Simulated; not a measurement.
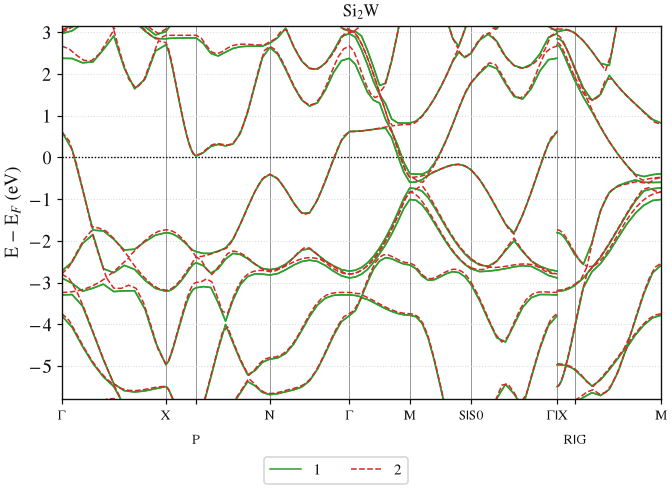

Band structures of Si₂W, space group I4/mmm (No. 139), 3 atoms in the cell, by two methods on the same cell. Each is counted from its own Fermi level.

**Which curve is which? The methods: PBE, PBE+SOC.**

1 is PBE+SOC; 2 is PBE. PBE+SOC gives a metal and PBE gives a metal. Spin-orbit coupling splits levels that are degenerate without it.

Settings. PBE+SOC: DFT PBE, spin-orbit coupling, plane waves, PAW, 20×20×20 k mesh, 420 eV cutoff, Gaussian smearing of 0.1 eV. PBE: DFT PBE, scalar-relativistic, plane waves, PAW, no spin polarisation, 20×20×20 k mesh, 420 eV cutoff.

Of two timed runs behind this (inputs of 3 atoms), the shorter took 50 s of wall time and the longer 79 s, on one thread of AMD EPYC 9R45 (Zen 5). The hosts were shared, so the times are rough. The program was a development build.
